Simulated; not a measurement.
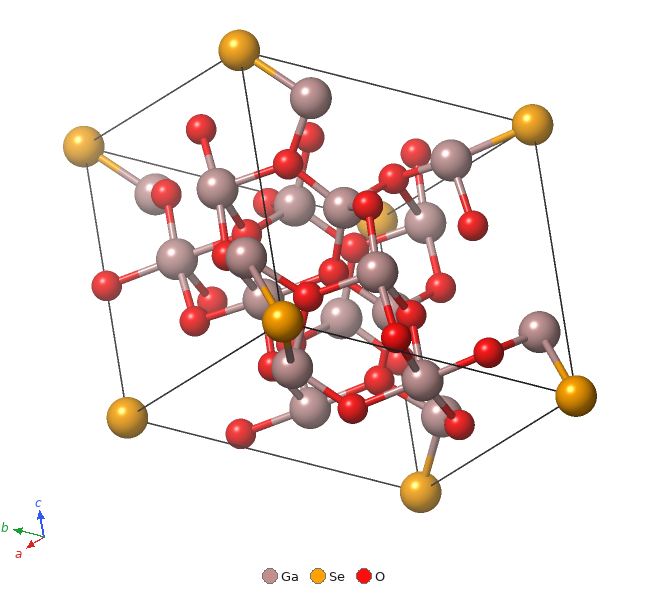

This ball-and-stick model is shown from a general direction. Lines trace the edges of the simulation cell.

Formula: Ga₁₆SeO₂₃. The atoms as placed leave only P1. Cell content: 16 Ga, 1 Se, 23 O, that is 1 formula unit.

Source of the structure: a structure listed in the Materials Project, repeated into a supercell with a point defect put in. The atoms were relaxed in a fixed cell with DFT PBE, scalar-relativistic, plane waves, PAW.

Run time: the PBE relaxation behind this (40 atoms in its input) took 2.5 min of wall time on 8 threads of Arm Neoverse V1, with a peak memory of 2.1 GiB. The host was shared, so the time is rough. The program was a development build.
